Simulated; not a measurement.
**Two runs on Al3Ga4P8**

System: Al3Ga4P8 (defect cell, 15 atoms in the cell, total charge −1).
Method of run A: DFT PBE, scalar-relativistic, plane waves, PAW, spin-polarised.

The structure derives from a Materials Project entry. Text and figures count atoms from 1; the logs count them from 0 in places.

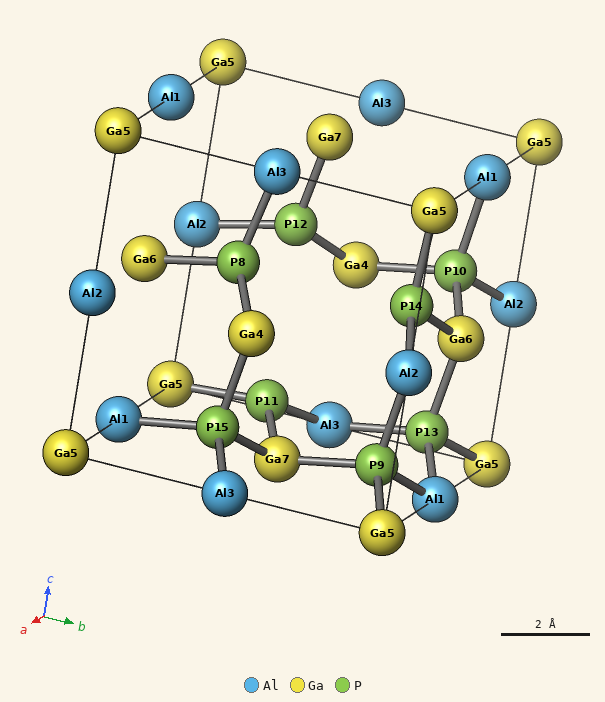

The starting structure (ball-and-stick view of the cell of the calculation, seen slightly off an axis; atoms are numbered from 1 in the order of the input). Near neighbours in the crystal (not all of them lie inside the picture): Al has 4 P at 2.33 to 2.39 Å; Ga has 4 P at 2.33 to 2.38 Å; P has 1 Al at 2.33 Å and 2 Ga at 2.33 Å; P has 2 Al at 2.35 to 2.39 Å and 2 Ga at 2.38 Å.

## Input file, run A
```yaml
crystal:
  lattice:
    - [3.896075143, 3.896075143, -5.5019999376]
    - [-3.896075143, 3.896075143, 5.5019999376]
    - [3.896075143, -3.896075143, 5.5019999376]
  atoms:
    - { symbol: Al, position: [0.5, 0.0, 0.0] }
    - { symbol: Al, position: [0.0, -0.0005398839, 0.4994601161] }
    - { symbol: Al, position: [0.0, 0.5005398839, 0.0005398839] }
    - { symbol: Ga, position: [0.0, 0.5024642511, 0.4975357489] }
    - { symbol: Ga, position: [0.0, -0.0024642511, 0.0024642511] }
    - { symbol: Ga, position: [0.4950714977, -0.0024642511, 0.4975357489] }
    - { symbol: Ga, position: [0.5049285023, 0.5024642511, 0.0024642511] }
    - { symbol: P, position: [0.7735096529, 0.3626528221, 0.6361624749], spin: 0.5 }
    - { symbol: P, position: [0.752861943, 0.8773299661, 0.1301919091] }
    - { symbol: P, position: [0.247138057, 0.8773299661, 0.6244680231] }
    - { symbol: P, position: [0.2264903471, 0.3626528221, 0.0891431692], spin: 0.5 }
    - { symbol: P, position: [0.2264903471, 0.3638375251, 0.6373471779], spin: 0.5 }
    - { symbol: P, position: [0.247138057, 0.8698080909, 0.1226700339] }
    - { symbol: P, position: [0.7735096529, 0.9108568308, 0.6373471779], spin: 0.5 }
    - { symbol: P, position: [0.752861943, 0.3755319769, 0.1226700339] }
  host:
    lattice:
      - [3.896075143, 0.0, 0.0]
      - [0.0, 3.896075143, 0.0]
      - [0.0, 0.0, 5.5019999376]
    atoms:
      - { symbol: Al, position: [0.5, 0.5, 0.5] }
      - { symbol: Ga, position: [0.0, 0.0, 0.0] }
      - { symbol: P, position: [0.0, 0.5, 0.2511565549] }
      - { symbol: P, position: [0.5, 0.0, 0.7488434451] }
total_charge: -1
basis:
  ecutwfc: 420
  xc_grid: 2
kpoints:
  mp_grid: { grid: [1, 1, 1], shift: [0.0, 0.0, 0.0] }
hamiltonian:
  xc: pbe
scf:
  occupations: { method: gaussian, width: 0.01 }
output:
  forces: true
  stress: false
  eigenvalues: true
  populations: true
  charged_corrections:
    defect_position: [0.5, 0.5, 0.5]
    epsilon: [[11.5754, 0.0, 0.0], [0.0, 11.5754, 0.0], [0.0, 0.0, 11.6347]]
magnetization:
  spin_polarized: true
relax:
  adjacent_minimum: "off"
  f_tol: 0.025
  max_steps: 45
```

Launched with:
```bash
dft run input.yaml --threads 4 --pin off --max-ram 10240MiB --backend cpu --events-out ev --progress --plain --runs-dir out
```

Hardware: 4 threads of Intel Xeon @ 2.50GHz (Skylake/Cascade Lake), 189 GiB of memory available, shared host.

## Output, shortened to warnings, some set-up lines, iterations and results (run A)
```
WARN: the starting moments were not kept: the SCF closed with an absolute magnetisation of 7.8e-4 μB, where they sum to 2 μB in size (4 sites). That is at most 0.1 of that sum. Measured as dr2_m measures the in/out step, that magnetisation stands 1.5e-8 eV from none, at or under the dr2_threshold of 1.0e-4 eV: it is no larger than a step whose dr2_m would equal this threshold. The system may hold …
Basis set: ecut = 420 eV, 6463 PW (Γ), exchange–correlation on 108×108×108 points (8 copies of the dense FFT grid, shifted against one another)
Symmetry: 8 space group operations
k-points: 1
Initial density: superposition of atomic densities (chi_scale 0.1, normalization cell)
[...]
SCF iter   1: F=—  HF=-22779.972627 eV  |F-HF|=—  |Δ(HF+E_count)|=         —  Δρ=3.02e-2 (↑2.98e-2 ↓3.02e-2)  dr2=1.91e1  dr2_m=6.58e-2  M=2.000 μB ∫|m|=2.082 μB  β_m=1.00  …
SCF iter   2: F=—  HF=-22776.481356 eV  |F-HF|=—  |Δ(HF+E_count)|=    3.49e0  Δρ=2.02e-2 (↑2.02e-2 ↓1.99e-2)  dr2=7.96e0  dr2_m=7.47e-3  M=2.000 μB ∫|m|=2.153 μB  β_m=1.00  …
SCF iter   3: F=—  HF=-22774.631044 eV  |F-HF|=—  |Δ(HF+E_count)|=    1.85e0  Δρ=9.54e-3 (↑7.02e-3 ↓9.54e-3)  dr2=1.04e0  dr2_m=4.89e-2  M=2.004 μB ∫|m|=3.290 μB  β_m=1.00  …
SCF iter   4: F=—  HF=-22774.631957 eV  |F-HF|=—  |Δ(HF+E_count)|=   9.13e-4  Δρ=5.99e-3 (↑5.26e-3 ↓5.99e-3)  dr2=5.53e-1  dr2_m=4.06e-3  M=2.000 μB ∫|m|=3.635 μB  β_m=1.00  …
SCF iter   5: F=—  HF=-22774.618243 eV  |F-HF|=—  |Δ(HF+E_count)|=   1.37e-2  Δρ=2.77e-3 (↑1.57e-3 ↓2.77e-3)  dr2=1.01e-1  dr2_m=3.68e-3  M=2.000 μB ∫|m|=3.280 μB  β_m=0.30  …
[... 94 lines ...]
SCF iter   4: F=—  HF=-22777.692594 eV  |F-HF|=—  |Δ(HF+E_count)|=   1.31e-5  Δρ=5.69e-6 (↑5.69e-6 ↓5.69e-6)  dr2=4.37e-7  dr2_m=5.10e-10  M=0.000 μB ∫|m|=0.000 μB  β_m=0.63  …
SCF iter   5: F=-22777.692594 eV  HF=-22777.692594 eV  |F-HF|=9.32e-8  |Δ(HF+E_count)|=   6.81e-8  Δρ=2.34e-6 (↑2.34e-6 ↓2.32e-6)  dr2=9.05e-8  dr2_m=1.20e-10  M=0.000 μB …
SCF iter   6: F=-22777.692594 eV  HF=-22777.692594 eV  |F-HF|=1.77e-8  |Δ(HF+E_count)|=   9.77e-8  Δρ=8.53e-7 (↑8.45e-7 ↓8.53e-7)  dr2=1.57e-8  dr2_m=6.43e-12  M=0.000 μB …
SCF 11 converged in 6 iterations: F = -22777.692594 eV  dr2 = 1.57e-8
relax step  11: F+E_penalty+E_count = -22777.69259450 eV  Δ(F+E_penalty+E_count) = -1.938e-4 eV  max|allowed force component| = 1.060e-2 eV/Å  Δτ_max = 0.0063 Å  (6 SCF …
SCF converged after 6 iterations
Magnetization: 0.0000 μB (51.0000 up, 51.0000 down)
Absolute magnetization: 0.0000 μB (∫|ρ↑−ρ↓|, with the PAW one-centre terms)
Spin contamination: 0.0000 ħ² per cell (⟨S²⟩ above its minimum at these occupations)
Per-site moments (μB) at R_I (Å): [(-1.8770119145353656e-8, 0.9922654992608447), (-2.4086444709071954e-7, 0.9619781112265096), (-2.40864446985542e-7, 0.9619781112265096), (-6.865631352782926e-8, 0.967611562297606), (-6.865631346375505e-8, 0.9676115622976066), (-6.865631356715403e-8, …
Free energy (F): -22777.692594 eV
Harris-Foulkes:  -22777.692594 eV  (|F-HF|=1.77e-8)
Internal energy: -22777.692594 eV  (E = F + TS)
E sigma→0 (E₀):  -22777.692594 eV
Fermi energy:    6.055055 eV
--- Per-component energies (eV) ---
  E_band       = -311.263378
  E_kinetic    = 1129.013239
  E_local      = -11181.140408  (includes V_loc(G=0)·N_el)
  E_nonlocal   = 2002.657905
  E_hartree    = 5137.809640
  E_xc         = -901.969268
  E_vxc        = -823.311945  (∫ρ·V_xc dr)
  E_paw        = -13911.651904  (= ΣΔE_a)
  E_vpaw       = -1714.099899  (= ΣTr[D̂ρ^β])
  E_aug_tail   = -0.000426  (compensation charges beyond the density's cutoff)
  E_ewald      = -5052.411374
  E_smearing   = -0.000000  (= −TS)
  E_closure    = 0.000000  (closes the sum)
  E_deformation_potential = -11.681691  (in the stress; not in F)
  Σ components = -22777.692594   (vs F -22777.692594, Δ=0.00e0)
--- Forces (eV/Å), atoms counted from 1 ---
  atom   1  Al    -0.00000000     0.00000000     0.00000000
  atom   2  Al    -0.00000000     0.00000000    -0.00385985
  atom   3  Al    -0.00000000     0.00000000     0.00385985
  atom   4  Ga    -0.00613681     0.00613681     0.00000000
  atom   5  Ga     0.00613681    -0.00613681     0.00000000
  atom   6  Ga    -0.00613681    -0.00613681     0.00000000
  atom   7  Ga     0.00613681     0.00613681     0.00000000
  atom   8  P      0.00314977    -0.00000000     0.00168961
  atom   9  P     -0.01059850    -0.00000000     0.00250684
  atom  10  P      0.01059850     0.00000000     0.00250684
  atom  11  P     -0.00314977     0.00000000     0.00168961
  atom  12  P      0.00000000    -0.00314977    -0.00168961
  atom  13  P      0.00000000     0.01059850    -0.00250684
  atom  14  P      0.00000000     0.00314977    -0.00168961
[...]
```

For run B the input was changed thus:
```diff
-    - { symbol: P, position: [0.7735096529, 0.3626528221, 0.6361624749], spin: 0.5 }
+    - { symbol: P, position: [0.7735096529, 0.3626528221, 0.6361624749], spin: 0.25 }
-    - { symbol: P, position: [0.2264903471, 0.3626528221, 0.0891431692], spin: 0.5 }
-    - { symbol: P, position: [0.2264903471, 0.3638375251, 0.6373471779], spin: 0.5 }
+    - { symbol: P, position: [0.2264903471, 0.3626528221, 0.0891431692], spin: 0.25 }
+    - { symbol: P, position: [0.2264903471, 0.3638375251, 0.6373471779], spin: 0.25 }
-    - { symbol: P, position: [0.7735096529, 0.9108568308, 0.6373471779], spin: 0.5 }
+    - { symbol: P, position: [0.7735096529, 0.9108568308, 0.6373471779], spin: 0.25 }
-total_charge: -1
```

How does run B compare with run A?

The total energies belong to different systems, so their difference says nothing on which is more stable or more accurate. The gap on the mesh goes from 0.38 to 0.97 eV. The net moment of the cell goes from 0.00 to 3.00 μB. A charged cell is computed with a uniform neutralising background, so its energy and pressure depend on the cell and aren't those of a real crystal. The SCF takes 13 iterations over all geometry steps against 82. On the same kind of shared host run B took about 0.17 times as long.

## Output, shortened to warnings, some set-up lines, iterations and results (run B)
```
Basis set: ecut = 420 eV, 6463 PW (Γ), exchange–correlation on 108×108×108 points (8 copies of the dense FFT grid, shifted against one another)
Symmetry: 8 space group operations
k-points: 1
Initial density: superposition of atomic densities (chi_scale 0.1, normalization cell)
[...]
SCF iter   1: F=—  HF=-22784.501699 eV  |F-HF|=—  |Δ(HF+E_count)|=         —  Δρ=2.98e-2 (↑2.98e-2 ↓2.74e-2)  dr2=1.33e1  dr2_m=2.77e-1  M=3.000 μB ∫|m|=3.007 μB  β_m=1.00  …
SCF iter   2: F=—  HF=-22782.842497 eV  |F-HF|=—  |Δ(HF+E_count)|=    1.66e0  Δρ=1.99e-2 (↑1.99e-2 ↓1.95e-2)  dr2=6.45e0  dr2_m=1.18e-2  M=3.000 μB ∫|m|=3.098 μB  β_m=1.00  …
SCF iter   3: F=—  HF=-22781.314583 eV  |F-HF|=—  |Δ(HF+E_count)|=    1.53e0  Δρ=5.73e-3 (↑5.73e-3 ↓5.60e-3)  dr2=4.66e-1  dr2_m=7.63e-4  M=3.000 μB ∫|m|=3.145 μB  β_m=1.00  …
SCF iter   4: F=—  HF=-22781.312766 eV  |F-HF|=—  |Δ(HF+E_count)|=   1.82e-3  Δρ=2.29e-3 (↑2.27e-3 ↓2.29e-3)  dr2=7.40e-2  dr2_m=1.08e-4  M=3.000 μB ∫|m|=3.162 μB  β_m=1.00  …
SCF iter   5: F=—  HF=-22781.340959 eV  |F-HF|=—  |Δ(HF+E_count)|=   2.82e-2  Δρ=1.14e-3 (↑1.14e-3 ↓1.12e-3)  dr2=1.42e-2  dr2_m=2.33e-5  M=3.000 μB ∫|m|=3.167 μB  β_m=0.30  …
[... 7 lines ...]
SCF iter   1: F=—  HF=-22781.362975 eV  |F-HF|=—  |Δ(HF+E_count)|=         —  Δρ=4.16e-6 (↑3.94e-6 ↓4.16e-6)  dr2=2.12e-7  dr2_m=3.50e-9  M=3.000 μB ∫|m|=3.167 μB  β_m=0.30  …
SCF iter   2: F=—  HF=-22781.362975 eV  |F-HF|=—  |Δ(HF+E_count)|=   1.67e-7  Δρ=3.40e-6 (↑3.17e-6 ↓3.40e-6)  dr2=1.37e-7  dr2_m=2.02e-9  M=3.000 μB ∫|m|=3.167 μB  β_m=0.65  …
SCF iter   3: F=-22781.362975 eV  HF=-22781.362975 eV  |F-HF|=2.06e-8  |Δ(HF+E_count)|=   3.26e-7  Δρ=9.24e-7 (↑8.59e-7 ↓9.24e-7)  dr2=1.44e-8  dr2_m=6.94e-11  M=3.000 μB …
SCF 2 converged in 3 iterations: F = -22781.362975 eV  dr2 = 1.44e-8
relax step   2: F+E_penalty+E_count = -22781.36297522 eV  Δ(F+E_penalty+E_count) = -8.813e-8 eV  max|allowed force component| = 1.255e-2 eV/Å  Δτ_max = 0.0000 Å  (3 SCF …
SCF converged after 3 iterations
Magnetization: 3.0000 μB (52.0000 up, 49.0000 down)
Absolute magnetization: 3.1679 μB (∫|ρ↑−ρ↓|, with the PAW one-centre terms)
Spin contamination: 0.0140 ħ² per cell (⟨S²⟩ above its minimum at these occupations)
Per-site moments (μB) at R_I (Å): [(0.0012750079004955638, 0.9852066344016563), (-0.0019352268944313473, 0.9600632042418077), (-0.0019352268944312675, 0.9600632042418075), (-0.0035921458700687997, 0.9627859713947472), (-0.0035921458700687477, 0.962785971394747), (-0.0035921458700686366, …
Free energy (F): -22781.362975 eV
Harris-Foulkes:  -22781.362975 eV  (|F-HF|=2.06e-8)
Internal energy: -22781.362975 eV  (E = F + TS)
E sigma→0 (E₀):  -22781.362975 eV
Fermi energy:    6.305590 eV
--- Per-component energies (eV) ---
  E_band       = -315.314865
  E_kinetic    = 1120.491229
  E_local      = -10799.180915  (includes V_loc(G=0)·N_el)
  E_nonlocal   = 2009.230476
  E_hartree    = 4948.152199
  E_xc         = -888.978284
  E_vxc        = -806.646543  (∫ρ·V_xc dr)
  E_paw        = -13923.931887  (= ΣΔE_a)
  E_vpaw       = -1735.518439  (= ΣTr[D̂ρ^β])
  E_aug_tail   = -0.000403  (compensation charges beyond the density's cutoff)
  E_ewald      = -5247.145389
  E_smearing   = -0.000000  (= −TS)
  E_closure    = -0.000000  (closes the sum)
  Σ components = -22781.362975   (vs F -22781.362975, Δ=0.00e0)
--- Forces (eV/Å), atoms counted from 1 ---
  atom   1  Al     0.00000000     0.00000000     0.00000000
  atom   2  Al     0.00000000    -0.00000000    -0.00841120
  atom   3  Al     0.00000000     0.00000000     0.00841120
  atom   4  Ga    -0.01254629     0.01254629     0.00000000
  atom   5  Ga     0.01254629    -0.01254629    -0.00000000
  atom   6  Ga    -0.01254629    -0.01254629     0.00000000
  atom   7  Ga     0.01254629     0.01254629     0.00000000
  atom   8  P      0.00223820     0.00000000    -0.00648852
  atom   9  P      0.00466889     0.00000000     0.00174017
  atom  10  P     -0.00466889     0.00000000     0.00174017
  atom  11  P     -0.00223820     0.00000000    -0.00648852
  atom  12  P      0.00000000    -0.00223820     0.00648852
  atom  13  P      0.00000000    -0.00466889    -0.00174017
  atom  14  P      0.00000000     0.00223820     0.00648852
  atom  15  P      0.00000000     0.00466889    -0.00174017
[...]
```

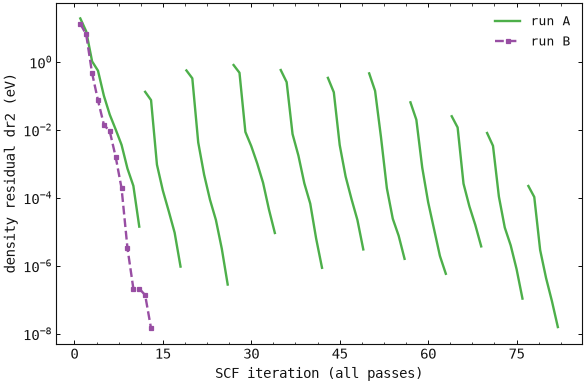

Convergence of the two runs: density residual dr2 against the SCF iteration. A break in a curve parts two SCF passes. Run A takes 82 iterations in all, and run B takes 13.

## The two runs side by side

| quantity | run A | run B |
| --- | --- | --- |
| outcome | converged | converged |
| free energy per atom (eV) | −1518.5128 | −1518.7575 |
| gap on the mesh (eV) | 0.38 | 0.97 |
| net moment of the cell (μB) | 0.00 | 3.00 |
| absolute moment of the cell (μB) | 0.00 | 3.17 |
| largest force (eV/Å) | 0.011 | 0.018 |
| SCF iterations | 82 | 13 |
| irreducible k-points | 1 | 1 |
| wall time (shared host) | 53 s | 9.1 s |

For both runs: The k-point mesh is coarse (a preliminary or cheap run), so energies and forces are approximate. For run A: Warnings: starting moments were lost or changed.
